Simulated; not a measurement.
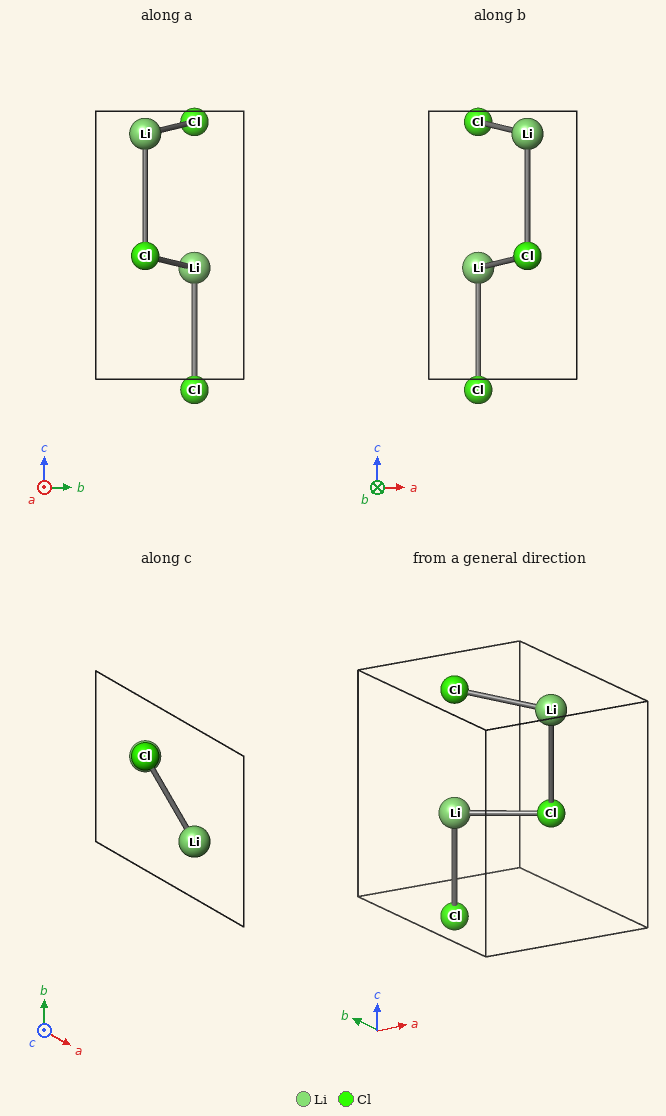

The image is a ball-and-stick drawing of a crystal, viewed along the a axis, along the b axis, along the c axis and from a general direction. Lines trace the edges of the conventional unit cell.

Cell dimensions are a = 3.88 Å, b = 3.88 Å, c = 6.09 Å, α = 90.00°, β = 90.00°, γ = 120.00°.

Pairs joined by sticks: Cl–Li up to 2.84 Å (cut-off distances).

Question: Formula?

Answer: LiCl. The cell holds 2 Li, 2 Cl, counting shared atoms by their share.

Question: Which known structure type is this?

Answer: Wurtzite.

Question: What is the topology of the bonding, in broad terms?

Answer: The bonds build a three-dimensional framework.

The cell started as a structure listed in the Materials Project. The cell was then strained or its atoms displaced on purpose. The program was used for an electronic-structure calculation on it.

The PBE single point behind this (4 atoms in its input) took 11 s of wall time on one thread (processor not recorded). Command: `dft run input.yaml --threads 1 --pin off --max-ram 1331MiB --backend cpu --events-out ev --progress --plain --runs-dir out`. The program was a development build.
